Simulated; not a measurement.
This input was run:

```yaml
crystal:
  lattice:
    - [3.88551, 0.0, 0.0]
    - [0.0, 3.88551, 0.0]
    - [0.0, 0.0, 7.3489]
  atoms:
    - { symbol: Bi, position: [0.0, 0.5, 0.67096] }
    - { symbol: Bi, position: [0.5, 0.0, 0.32904] }
    - { symbol: Cl, position: [0.5, 0.0, 0.8528] }
    - { symbol: Cl, position: [0.0, 0.5, 0.1472] }
    - { symbol: O, position: [0.5, 0.5, 0.5] }
    - { symbol: O, position: [0.0, 0.0, 0.5] }
hamiltonian:
  xc: pbesol
  pseudopotentials: { kind: paw_fr }
magnetization:
  noncollinear: true
  spin_orbit: true
kpoints:
  mp_grid: { grid: [5, 5, 3] }
  band_path:
    path:
      - [[0.0, 0.0, 0.0], [0.0, 0.5, 0.0], [0.5, 0.5, 0.0], [0.0, 0.0, 0.0], [0.0, 0.0, 0.5], [0.0, 0.5, 0.5], [0.5, 0.5, 0.5], [0.0, 0.0, 0.5]]
      - [[0.0, 0.5, 0.0], [0.0, 0.5, 0.5]]
      - [[0.5, 0.5, 0.0], [0.5, 0.5, 0.5]]
    npoints: 14
scf:
  occupations: { method: fermi_dirac, width: 0.05 }
  n_extra_bands: 15
output:
  forces: true
  stress: true
  eigenvalues: true
  fatbands: true
  write_density: true
  write_potential: true
  elf: true
  volumetric_format: npy
```

System: BiOCl, space group P4/nmm (No. 129), 6 atoms in the cell.

PBEsol, built-in PAW, spin-orbit coupling, no magnetisation, 5×5×3 k mesh, 420 eV cutoff.

What will the band structure look like? The path is Γ–X–M–Γ–Z–R–A–Z|X–R|M–A.

A semiconductor. The gap along this path is 2.22 eV and indirect, from the valence-band top between Z and R to the conduction-band bottom at Z; the smallest direct gap is 2.60 eV, at Z. At R the top valence band lies only 0.09 eV lower. The top valence band spans 0.9 eV and the lowest conduction band 1.7 eV. The direct gaps are 3.77 eV at X, 3.67 eV at R and 4.69 eV at A.

The PAW data sets were made with another functional. LDA, GGA and most meta-GGA functionals understate gaps.

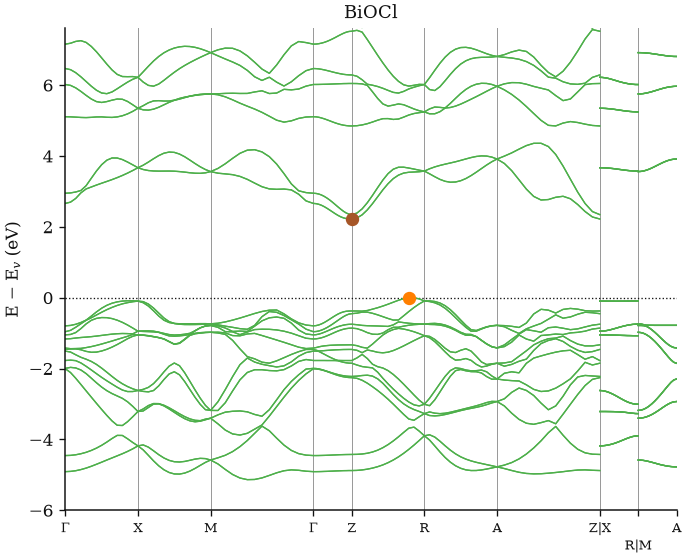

Band structure. Energies are counted from the top of the valence band.

Cost: a run of the PBEsol band structure with spin-orbit coupling behind this (6 atoms in its input) needed 2.5 min on 2 threads of Arm Neoverse V2, with a peak memory of 1.2 GiB. The command was `dft run input.yaml --threads 2 --pin off --max-ram 5632MiB --backend cpu --events-out ev --progress --plain --runs-dir out`. The host was shared, so the time is rough. The program was a development build.
